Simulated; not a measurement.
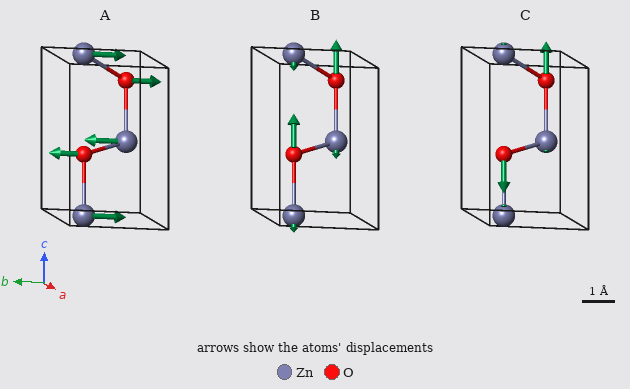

Modes of crystalline ZnO relaxed at 5 GPa, space group P6₃mc (No. 186), at the zone centre (one member of each degenerate set). The green arrows give the relative displacements of the atoms. A ball-and-stick model of the cell of the calculation, seen from a free direction.

Theory: DFT PBEsol, scalar-relativistic, plane waves, PAW.

Frequencies are those without the non-analytic (LO–TO) term.

Question: Give the symmetry species and the selection rules of each.

Answer: A is E₂, Raman-active by symmetry (83 cm⁻¹). B is A₁, infrared- and Raman-active by symmetry (394 cm⁻¹). C is B₁, silent by symmetry (neither infrared- nor Raman-active) (554 cm⁻¹).

Run time: the PBEsol phonon run behind this took 5.8 min on one thread of Intel Xeon Platinum 8259CL (Skylake/Cascade Lake), with a peak memory of 1.7 GiB. The host was shared, and the program was a development build.
